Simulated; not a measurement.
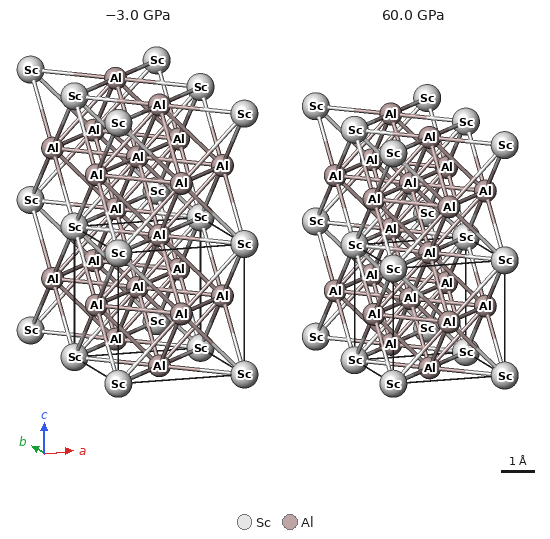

Solid ScAl₃ (set up in Pm-3m), relaxed (cell and atoms) at several target pressures. The picture shows the first and the last member. Style: ball-and-stick. Shown: the cell of the calculation, repeated 1 × 2 × 2 with one cell outlined, slightly off an axis.

Computed with an electronic-structure code: DFT PBEsol, scalar-relativistic, plane waves, PAW. Settings: plane-wave cutoff 420 eV; k-point mesh 10 × 10 × 10 at −3.0 to 8.0, 12 × 12 × 12 at 15.0 to 60.0 GPa; occupations gaussian; smearing width 0.1 eV; no spin polarisation; cell and atoms relaxed; force threshold 0.008 eV/Å.

| pressure (GPa) | volume (Å³/atom) | a (Å) |
| --- | --- | --- |
| −3.0 | 17.472 | 4.119 |
| 0.0 | 16.871 | 4.071 |
| 3.0 | 16.357 | 4.030 |
| 8.0 | 15.649 | 3.971 |
| 15.0 | 14.869 | 3.903 |
| 30.0 | ? | ? |
| 60.0 | 12.046 | 3.639 |

Q: Estimate the missing row from the others, and compare with the calculation.

A: Murnaghan's form V = V₀(1 + B′P/B₀)^(−1/B′), with V₀ = 16.871 Å³ from the row at zero pressure, fits the other rows with B₀ = 93.3 GPa and B′ = 3.51 (largest miss 0.017 Å³). At 30.0 GPa it gives 16.871 × (1 + 3.51 × 30.0/93.3)^(−1/3.51) = 13.604 Å³ per atom. The calculation gives 13.631 Å³/atom (a = 3.792 Å). The estimate is 0.027 Å³/atom too low. From the first member to the last: Al–Sc 2.913 → 2.573 Å, Al–Al 2.913 → 2.573 Å.

The whole series:

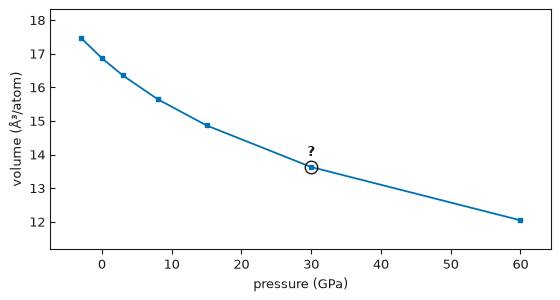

Whether another phase lies lower wasn't checked.

Time and hardware: 7 of the runs behind this (inputs of 4 atoms) took 11 to 43 s of wall time each (median 28 s), on one thread of Intel Xeon Platinum 8488C (Sapphire Rapids) or Intel Xeon at 2.5 GHz (Skylake/Cascade Lake). Of these: PBEsol cell relaxation, 11 s. Launch command of the longest: `dft run input.yaml --threads 1 --pin off --max-ram 2560MiB --backend cpu --events-out ev --progress --plain --runs-dir out`. The hosts were shared, and the program was a development build.
